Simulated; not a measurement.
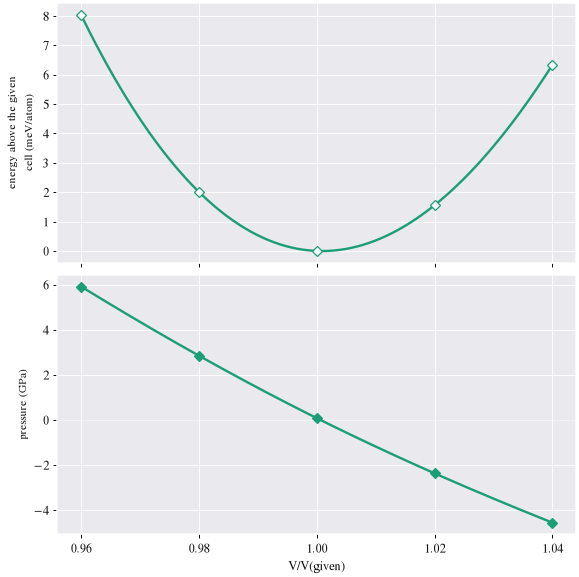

Caption: Energy above the given cell and pressure against V/V(given) for AgB₂, space group P6/mmm (No. 191).

V(given) is 10.95 Å³/atom.

The energy above the given cell is 8.04 meV/atom at V/V(given) 0.96 and 6.34 meV/atom at 1.04; the lowest computed point is at V/V(given) 1.00 (0.00 meV/atom). The pressure falls from 5.92 GPa at V/V(given) 0.96 to −4.56 GPa at 1.04, and changes sign near 1.00. The bulk modulus is 130 GPa. The bulk modulus pressure slope is 4.61. The gap on the k mesh is 0 eV.

Method: plane-wave density functional theory, PAW datasets, Gaussian smearing 0.05 eV: equation of state, the given zero-pressure cell scaled in volume with shape and atoms relaxed (as far as symmetry leaves them free). Level: revPBE, no spin polarisation. The state reached is without moments.

```
                setting    value
exact exchange fraction        0
          fraction rule    fixed
     exchange screening    0 1/Å
            wave cutoff   420 eV
                 k mesh  10×10×8
```

Cell as given: a = 3.032 Å, b = 3.032 Å, c = 4.125 Å, α = 90.00°, β = 90.00°, γ = 120.00°; 3 atoms.

Run times: 5 of the runs behind this (revPBE fixed-volume relaxation; inputs of 3 atoms) took 2.1 to 2.9 s of wall time each (median 2.8 s), on 4 threads of Arm Neoverse V1. Launch command: `dft run input.yaml --threads 4 --pin off --max-ram 8192MiB --backend cpu --events-out ev --progress --plain --runs-dir out`. The hosts were shared with other jobs. The program was a development build.
